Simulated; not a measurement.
# ZrSe2: 7 runs along one coordinate

System: ZrSe2 (P-3m1, 3 atoms in the cell).
Method: DFT PBE+D3(BJ), scalar-relativistic, plane waves, PAW, PAW set soft_1, no spin polarisation.

The 7 runs differ only in the geometry, by an even scaling of the cell at fixed fractional positions. The structure derives from an entry of the Crystallography Open Database.

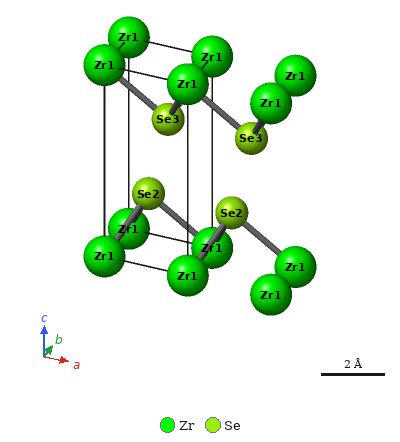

Figure 1. The structure of run 4 (ball-and-stick view of the cell of the calculation, repeated 2 × 1 × 1, seen slightly off an axis; atoms are numbered from 1 in the order of the input).

### Input of run 4
```yaml
crystal:
  lattice:
    - [3.6376007664, 0.0, 0.0]
    - [-1.8188003832, 3.1502546726, 0.0]
    - [0.0, 0.0, 6.3665288614]
  atoms:
    - { symbol: Zr, position: [0.0, 0.0, 0.0] }
    - { symbol: Se, position: [0.3333333333, 0.6666666667, 0.2648050718] }
    - { symbol: Se, position: [0.6666666667, 0.3333333333, 0.7351949282] }
basis:
  ecutwfc: 420
kpoints:
  mp_grid: { grid: [15, 15, 8] }
hamiltonian:
  xc: pbe
  pseudopotentials: { kind: paw, paw: { folder: soft_1 } }
  dispersion: d3bj
scf:
  occupations: { method: gaussian, width: 0.15 }
output:
  forces: true
  stress: true
  eigenvalues: true
```

Command:
```bash
dft run input.yaml --threads 1 --pin off --max-ram 2048MiB --backend cpu --events-out ev --progress --plain --runs-dir out
```

Lattice vectors (Å) and fractional positions of run 4:
```
   3.637601    0.000000    0.000000
  -1.818800    3.150255    0.000000
   0.000000    0.000000    6.366529
Zr  0.000000  0.000000  0.000000
Se  0.333333  0.666667  0.264805
Se  0.666667  0.333333  0.735195
```

Run 6 differs from it as follows:
```diff
-    - [3.6376007664, 0.0, 0.0]
-    - [-1.8188003832, 3.1502546726, 0.0]
-    - [0.0, 0.0, 6.3665288614]
+    - [3.7321114504, 0.0, 0.0]
+    - [-1.8660557252, 3.2321033258, 0.0]
+    - [0.0, 0.0, 6.5319414605]
```

### Results, with one run withheld

| run | volume per atom (Å³) | free energy per atom, from the lowest run given (meV) | pressure (GPa) |
| --- | --- | --- | --- |
| 1 | 21.401 | 111.03 | 13.72 |
| 2 | 22.373 | 45.31 | 8.14 |
| 3 | 23.346 | 10.15 | 3.59 |
| 4 | 24.319 | 0.00 | −0.12 |
| 5 | 25.292 | 10.27 | −3.16 |
| 6 | 26.264 | ? | ? |
| 7 | 27.237 | 77.78 | −7.66 |

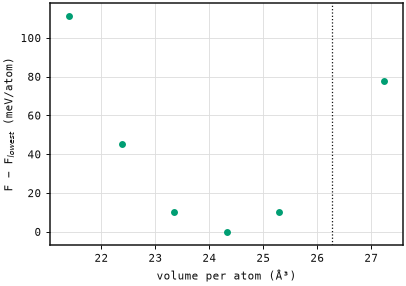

Figure 2. Free energy per atom of the runs given; the dotted line marks run 6.

Fit the runs given and predict run 6.

A cubic polynomial in V^(−2/3) (the Birch–Murnaghan form), fitted to the 6 runs given, misses them by at most 0.01 meV per atom. With x = V^(−2/3) − 0.12063 Å⁻², it reads F = 1.9192 + 2789 x + 1.0098e+06 x² + 1.1538e+05 x³ (meV per atom). At run 6 it gives 37.17 meV per atom, and the run itself gives 37.20. The slope of the fit gives a pressure −dF/dV of −5.64 GPa there, and the run prints −5.64 GPa. The fit has its minimum at 24.284 Å³ per atom, where V d²F/dV² gives 84.2 GPa. Cell shape and fractional positions are held, so this is the stiffness under even scaling; the relaxed bulk modulus wasn't computed.

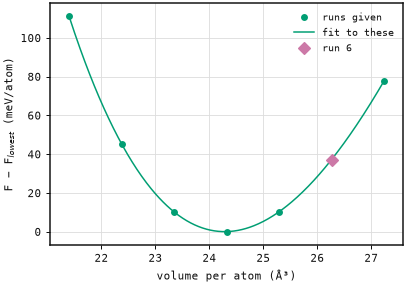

Figure 3. The fit and the withheld run.

### Output, shortened to warnings, some set-up lines, iterations and results (run 6)
```
Basis set: ecut = 420 eV, 1569 PW (Γ), exchange–correlation on 50×50×90 points (8 copies of the dense FFT grid, shifted against one another)
Symmetry: 12 space group operations
k-points: 192 of 1800
Initial density: superposition of atomic densities (chi_scale 0.1, normalization cell, long waves kept (reshape's long-wave potential 0.13 eV rms))
[...]
SCF iter   1: F=—  HF=-15131.193520 eV  |F-HF|=—  |Δ(HF+E_count)|=         —  Δρ=9.87e-2  dr2=3.42e1  ethr=3.10e-3  ⟨swp⟩=5.8  Hψ=21751  notcnv=0
SCF iter   2: F=—  HF=-15128.483513 eV  |F-HF|=—  |Δ(HF+E_count)|=    2.71e0  Δρ=5.42e-2  dr2=8.36e0  ethr=3.10e-3  ⟨swp⟩=4.0  Hψ=14875  notcnv=0  defer=16
SCF iter   3: F=—  HF=-15127.141485 eV  |F-HF|=—  |Δ(HF+E_count)|=    1.34e0  Δρ=1.58e-2  dr2=4.68e-1  ethr=3.10e-3  ⟨swp⟩=3.4  Hψ=9448  notcnv=0  defer=100
SCF iter   4: F=—  HF=-15127.081734 eV  |F-HF|=—  |Δ(HF+E_count)|=   5.98e-2  Δρ=5.14e-3  dr2=2.51e-2  ethr=1.06e-3  ⟨swp⟩=2.0  Hψ=7138  notcnv=0  defer=132
SCF iter   5: F=—  HF=-15127.081619 eV  |F-HF|=—  |Δ(HF+E_count)|=   1.15e-4  Δρ=1.63e-3  dr2=5.59e-3  ethr=5.71e-5  ⟨swp⟩=2.0  Hψ=7199  notcnv=0  defer=132
SCF iter   6: F=—  HF=-15127.080917 eV  |F-HF|=—  |Δ(HF+E_count)|=   7.02e-4  Δρ=6.70e-4  dr2=6.94e-4  ethr=1.27e-5  ⟨swp⟩=2.4  Hψ=8961  notcnv=0  defer=132
SCF iter   7: F=—  HF=-15127.080864 eV  |F-HF|=—  |Δ(HF+E_count)|=   5.25e-5  Δρ=2.94e-4  dr2=1.46e-4  ethr=1.58e-6  ⟨swp⟩=2.9  Hψ=9552  notcnv=0  defer=132
SCF iter   8: F=—  HF=-15127.080882 eV  |F-HF|=—  |Δ(HF+E_count)|=   1.84e-5  Δρ=7.02e-5  dr2=1.02e-5  ethr=3.31e-7  ⟨swp⟩=2.0  Hψ=6198  notcnv=0  defer=132
SCF iter   9: F=—  HF=-15127.080889 eV  |F-HF|=—  |Δ(HF+E_count)|=   6.65e-6  Δρ=1.92e-5  dr2=5.90e-7  ethr=2.31e-8  ⟨swp⟩=2.0  Hψ=5869  notcnv=0  defer=132
SCF iter  10: F=-15127.080889 eV  HF=-15127.080889 eV  |F-HF|=4.66e-9  |Δ(HF+E_count)|=   1.87e-7  Δρ=3.65e-6  dr2=1.58e-8  ethr=2.27e-10  ⟨swp⟩=9.5  Hψ=25046  notcnv=0
SCF 1 converged in 10 iterations: F = -15127.080889 eV  dr2 = 1.58e-8
SCF converged after 10 iterations
Free energy (F): -15127.080889 eV
Harris-Foulkes:  -15127.080889 eV  (|F-HF|=4.66e-9)
Internal energy: -15127.076663 eV  (E = F + TS)
E sigma→0 (E₀):  -15127.078776 eV
Entropy (-TS):   -0.004227 eV (-1.409 meV/atom)
Fermi energy:    8.299876 eV
--- Per-component energies (eV) ---
  E_band       = -918.697792
  E_kinetic    = 533.556171
  E_local      = -6231.428481  (includes V_loc(G=0)·N_el)
  E_nonlocal   = -635.729329
  E_hartree    = 3124.038967
  E_xc         = -324.454229
  E_vxc        = -362.861280  (∫ρ·V_xc dr)
  E_paw        = -7223.599748  (= ΣΔE_a)
  E_vpaw       = -470.311083  (= ΣTr[D̂ρ^β])
  E_aug_tail   = -0.000752  (compensation charges beyond the density's cutoff)
  E_ewald      = -4368.337932
  E_disp       = -1.121330  (pairwise vdW)
  E_smearing   = -0.004227  (= −TS)
  E_closure    = -0.000000  (closes the sum)
  Σ components = -15127.080889   (vs F -15127.080889, Δ=0.00e0)
--- Forces (eV/Å), atoms counted from 1 ---
  atom   1  Zr     0.00000000     0.00000000     0.00000000
  atom   2  Se     0.00000000     0.00000000    -1.11795468
  atom   3  Se    -0.00000000    -0.00000000     1.11795468
  max |Σ_I F_I| component: 1.16e-18 eV/Å
--- Stress (GPa, compression-positive) ---
       -3.714353       0.000000       0.000000
        0.000000      -3.714353       0.000000
        0.000000      -0.000000      -9.478297
  P = ⅓ Tr σ = -5.6357 GPa (-56.357 kbar)
```

Cost: 7 timed runs behind this (PBE+D3(BJ) single point; inputs of 3 atoms) took 13 to 16 s of wall time each (median 15 s), on one thread of Intel Xeon Platinum 8488C (Sapphire Rapids). The hosts were shared with other jobs. The program was a development build.
